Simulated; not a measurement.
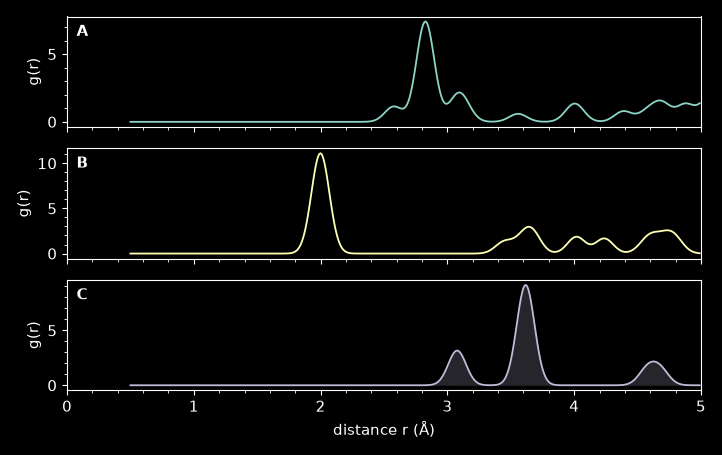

Element-resolved g(r), computed from the atomic positions of NiF₂, each distance broadened by a Gaussian of σ = 0.07 Å. It is based on the input geometry of an electronic-structure calculation (not necessarily at equilibrium).

```xyz
6
Lattice="4.5849 0.0000 0.0000 0.0000 4.6763 0.0000 0.0000 0.0000 3.0795" Properties=species:S:1:pos:R:3 pbc="T T T"
Ni    0.0000    0.0000    0.0000
Ni    2.2925    2.3382    1.5398
F     1.3200    1.4925    0.0000
F     0.9725    3.8307    1.5398
F     3.2650    3.1838    0.0000
F     3.6124    0.8456    1.5398
```

The panels are unlabelled. Name the pair for each.

Answer. panel A is F–F (first distance 2.58 Å); panel B is Ni–F (first distance 1.99–2.01 Å); panel C is Ni–Ni (first distance 3.08 Å).

Tabulate the first and second shells, merging distances less than 0.12 Å apart and averaging over sites.

Answer.
```json
{"pair": "F–F", "first shell (Å)": "2.58", "neighbours in it": "1 F per F", "second shell (Å)": "2.82–2.84", "neighbours in the second": "8"}
{"pair": "Ni–F", "first shell (Å)": "1.99–2.01", "neighbours in it": "6 F per Ni", "second shell (Å)": "3.45", "neighbours in the second": "2"}
{"pair": "Ni–Ni", "first shell (Å)": "3.08", "neighbours in it": "2 Ni per Ni", "second shell (Å)": "3.62", "neighbours in the second": "8"}
```

Time and hardware: the PBE+U single point behind this (6 atoms in its input) needed 33 s of wall time on one thread of Intel Xeon 6975P-C (Granite Rapids), with a peak memory of 1.2 GiB. Command: `dft run input.yaml --threads 1 --pin off --max-ram 2560MiB --backend cpu --events-out ev --progress --plain --runs-dir out`. The host was shared, so the time is rough. The program was a development build.
